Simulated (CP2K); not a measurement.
**Energy of Ge along an even scaling of the cell**

System: Ge (Imma, 2 atoms in the cell).
Method: Kohn-Sham DFT of a periodic cell, PBEsol, GTH-PBE with UZH-TZVP basis, no spin polarisation (CP2K 2026.2).

The 6 runs differ only in the geometry, by an even scaling of the cell at fixed fractional positions. The structure derives from a Materials Project entry.

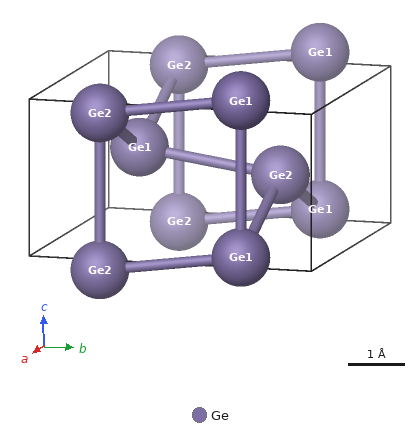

Figure 1. The structure of run 4 (ball-and-stick view of the cell 2 times as large as that of the calculation, set on its symmetry axes, seen slightly off an axis; atoms are numbered from 1 in the order of the input). An atom can appear more than once, as a periodic image.

### Input of run 4
```
&GLOBAL
  PROJECT ge_eos
  RUN_TYPE ENERGY_FORCE
  PRINT_LEVEL LOW
&END GLOBAL
&FORCE_EVAL
  METHOD QS
  STRESS_TENSOR ANALYTICAL
  &DFT
    BASIS_SET_FILE_NAME BASIS_MOLOPT_UZH
    POTENTIAL_FILE_NAME POTENTIAL_UZH
    WFN_RESTART_FILE_NAME previous-RESTART.kp
    &MGRID
      CUTOFF 450
      REL_CUTOFF 60
      NGRIDS 5
    &END MGRID
    &QS
      METHOD GPW
      EPS_DEFAULT 1.0E-10
    &END QS
    &KPOINTS
      SCHEME MONKHORST-PACK 11 11 11
      GAMMA_CENTERED T
      SYMMETRY T
      SYMMETRY_BACKEND SPGLIB
    &END KPOINTS
    &SCF
      SCF_GUESS RESTART
      EPS_SCF 1.0E-6
      MAX_SCF 100
      ADDED_MOS 10
      CHOLESKY OFF
      EPS_EIGVAL 1.0E-7
      &DIAGONALIZATION ON
        ALGORITHM STANDARD
      &END DIAGONALIZATION
      &MIXING ON
        METHOD BROYDEN_MIXING
        ALPHA 0.4
        BETA 1.5
        NBUFFER 8
      &END MIXING
      &SMEAR ON
        METHOD FERMI_DIRAC
        ELECTRONIC_TEMPERATURE [K] 580.226
      &END SMEAR
    &END SCF
    &XC
      &XC_FUNCTIONAL
        &GGA_X_PBE_SOL
        &END GGA_X_PBE_SOL
        &GGA_C_PBE_SOL
        &END GGA_C_PBE_SOL
      &END XC_FUNCTIONAL
    &END XC
    &PRINT
      &KPOINTS ON
      &END KPOINTS
      &MULLIKEN ON
      &END MULLIKEN
      &MO ON
        ENERGIES T
        OCCUPATION_NUMBERS T
        &EACH
          QS_SCF 0
        &END EACH
        ADD_LAST NUMERIC
      &END MO
    &END PRINT
  &END DFT
  &SUBSYS
    &CELL
      A 3.9401787387 0.0000000000 0.0000000000
      B -2.8781677258 2.6909401767 0.0000000000
      C -0.3258963036 -1.4264188341 3.6584326427
      PERIODIC XYZ
    &END CELL
    &COORD
      SCALED
      Ge  0.3140570000 0.0640570000 0.2500000000
      Ge  0.6859430000 0.9359430000 0.7500000000
    &END COORD
    &KIND Ge
      BASIS_SET TZVP-MOLOPT-PBE-GTH-q4
      POTENTIAL GTH-PBE-q4
    &END KIND
    &PRINT
      &ATOMIC_COORDINATES ON
      &END ATOMIC_COORDINATES
      &CELL ON
      &END CELL
      &SYMMETRY ON
      &END SYMMETRY
    &END PRINT
  &END SUBSYS
  &PRINT
    &FORCES ON
    &END FORCES
    &STRESS_TENSOR ON
    &END STRESS_TENSOR
  &END PRINT
&END FORCE_EVAL
```

Command:
```bash
OMP_NUM_THREADS=1 cp2k.psmp -i ge_eos.inp -o ge_eos.out
```

Run 2 differs from it as follows:
```diff
-      A 3.9401787387 0.0000000000 0.0000000000
-      B -2.8781677258 2.6909401767 0.0000000000
-      C -0.3258963036 -1.4264188341 3.6584326427
+      A 3.8613539266 0.0000000000 0.0000000000
+      B -2.8205888581 2.6371068692 0.0000000000
+      C -0.3193766210 -1.3978827691 3.5852442711
```

### Results, with one run withheld

```tsv
run	volume per atom (Å³)	free energy per atom, from the lowest run given (meV)	pressure (GPa)
1	17.874	26.83	6.62
2	18.254	?	?
3	18.634	5.05	2.70
4	19.395	0.00	−0.45
5	19.775	2.68	−1.78
6	20.155	8.34	−2.97
```

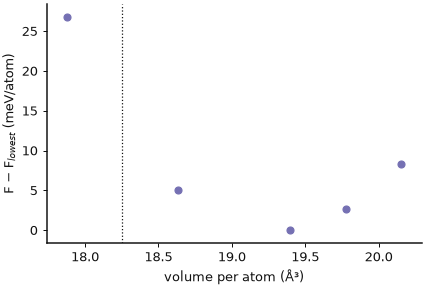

Figure 2. Free energy per atom of the runs given; the dotted line marks run 2.

Fit the runs given and predict run 2.

A cubic polynomial in V^(−2/3) (the Birch–Murnaghan form), fitted to the 5 runs given, misses them by under 0.01 meV per atom. With x = V^(−2/3) − 0.13977 Å⁻², it reads F = 0.056974 + 686.98 x + 5.1828e+05 x² + 1.2133e+06 x³ (meV per atom). At run 2 it gives 13.61 meV per atom, and the run itself gives 13.62. The slope of the fit gives a pressure −dF/dV of 4.55 GPa there, and the run prints 4.55 GPa. The fit has its minimum at 19.274 Å³ per atom, where V d²F/dV² gives 73.8 GPa. Cell shape and fractional positions are held, so this is the stiffness under even scaling; the relaxed bulk modulus wasn't computed.

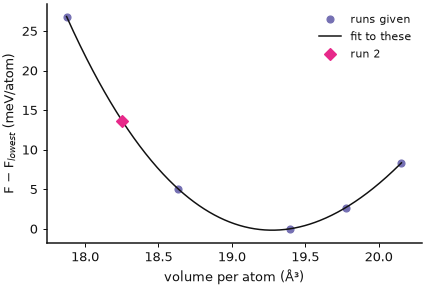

Figure 3. The fit and the withheld run.

### Some lines of the output (run 2)
```
[...]
 CELL_REF| Volume [angstrom^3]:                                        36.507836
                        Smear method:                                FERMI_DIRAC
  Step     Update method      Time    Convergence         Total energy    Change
  Fermi energy:                                                 0.23960746724617
  Total energy:                                                -7.83270160302379
  Total energy (extrapolated to T->0):                         -7.83258989439697
 MO| E(Fermi):            0.239607 a.u.          6.520051 eV
 MO| Band gap:            0.289423 a.u.          7.875609 eV
 MO| Band gap:            0.256328 a.u.          6.975030 eV
 MO| Band gap:            0.218781 a.u.          5.953339 eV
 MO| Band gap:            0.305700 a.u.          8.318508 eV
 MO| Band gap:            0.142210 a.u.          3.869733 eV
 MO| Band gap:            0.110809 a.u.          3.015257 eV
 MO| Band gap:            0.130608 a.u.          3.554020 eV
```

Cost: 6 timed runs behind this (PBEsol single point; inputs of 2 atoms) needed 20 to 24 s of wall time each (median 21 s), on one thread of Arm Neoverse V1. The hosts were shared with other jobs.
